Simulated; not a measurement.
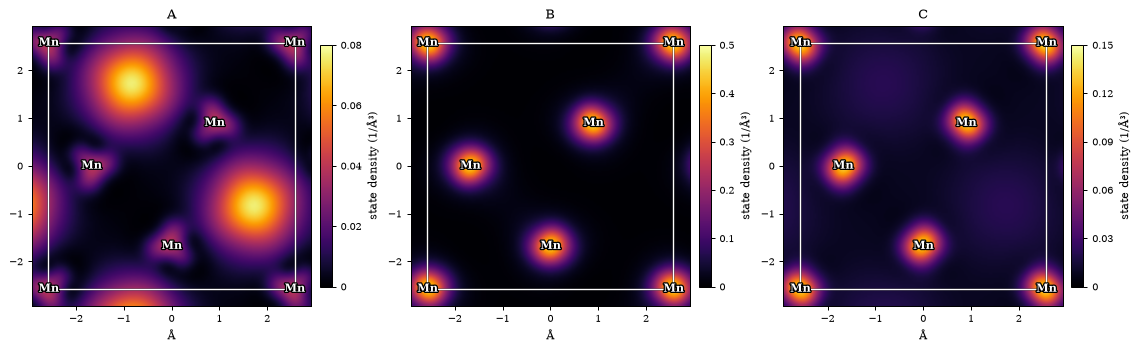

Mn₂B: densities of the states in three energy windows, on the (001) plane of the conventional cell.

Space group I4/mcm; not relaxed (largest force 0.4 eV/Å); the calculation finds a residual pressure of about −11 GPa at this fixed cell; spin-polarised. Net moment 0.0 μB in the 6-atom cell of the calculation; not all magnetic orders were tried.

All numbers below come from DFT PBE, scalar-relativistic, plane waves, PAW.

In a PAW calculation such maps are meaningful between the atoms, not at the nuclei.

> The windows, about the Fermi level, are −12.0 to −8.0 eV, −8.0 to −4.0 eV and −1.2 to 0.0 eV. Which panel shows which?

Panel A: −12.0 to −8.0 eV, the lower third of the occupied valence band, mainly B 2s (45 %), Mn 4s (20 %) and B 2p (20 %).
Panel B: −1.2 to 0.0 eV, the filled states just under the Fermi level, mainly Mn 3d (95 %).
Panel C: −8.0 to −4.0 eV, the middle third of the occupied valence band, mainly Mn 3d (45 %), B 2p (35 %) and Mn 4s (10 %).
The characters are Löwdin shares on a minimal set of atomic orbitals. At the bottom of an sp band the diffuse p orbitals of such a set take a share of s-like charge between the atoms, so the p share there is overstated.

Of two timed runs behind this (inputs of 6 atoms), the shorter took 3.9 min of wall time and the longer 16 min, on 2 threads of Arm Neoverse N1. Launch command: `dft run input.yaml --threads 2 --pin off --max-ram 4096MiB --backend cpu --events-out ev --progress --plain --runs-dir out`. The hosts were shared, and the program was a development build.
